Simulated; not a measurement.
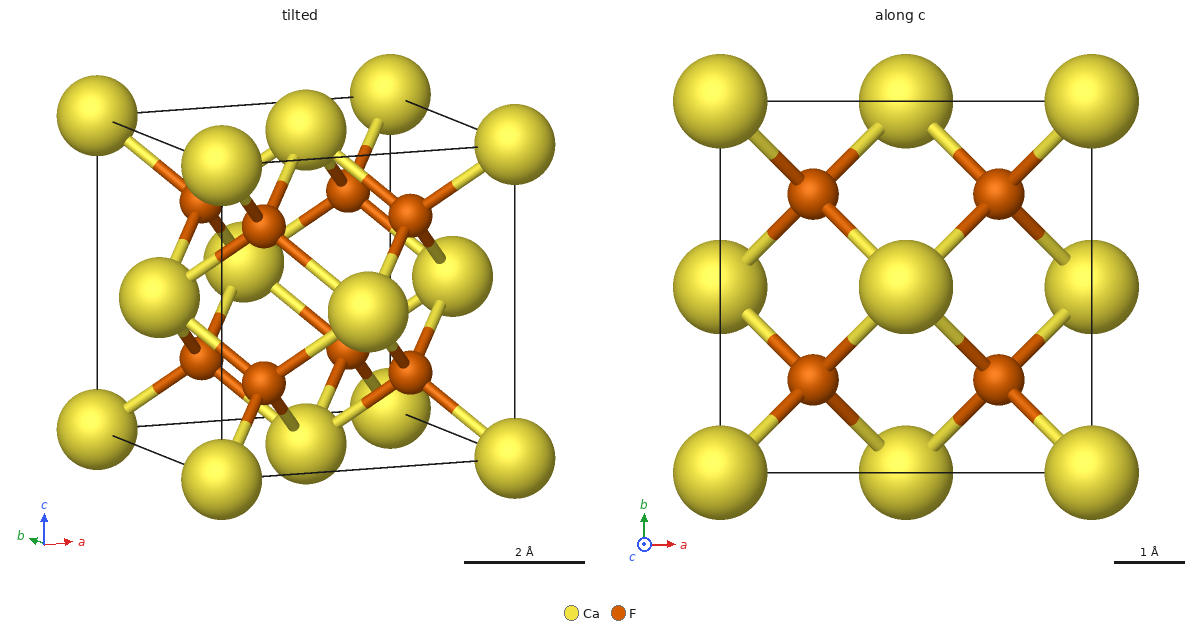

The crystal in a ball-and-stick representation, seen slightly off an axis and along the c axis. Thin lines show the conventional unit cell, with boundary atoms drawn in all their periodic places.

Sticks mark Ca–F up to 2.91 Å (cut-off distances).

Q: Find the formula by counting the atoms in the cell.

A: CaF2. The cell holds 4 Ca, 8 F, counting shared atoms by their share.

Q: Which space group does it belong to?

A: Fm-3m (No. 225), with Ca on 4a and F on 8c.

Q: To which structure type does it belong?

A: Fluorite (CaF₂ type).

Q: What lies around F?

A: Four Ca in a tetrahedral arrangement at about 2.3 Å.

Its origin is a structure as deposited in the Crystallography Open Database. The cell was then strained or its atoms displaced on purpose. The program was used for an electronic-structure calculation on it.

Time and hardware: the LDA single point behind this (3 atoms in its input) needed 1.3 s on one thread of Intel Xeon Platinum 8375C (Ice Lake), with a peak memory of 0.32 GiB. The host was shared, so the time is rough. The program was a development build.
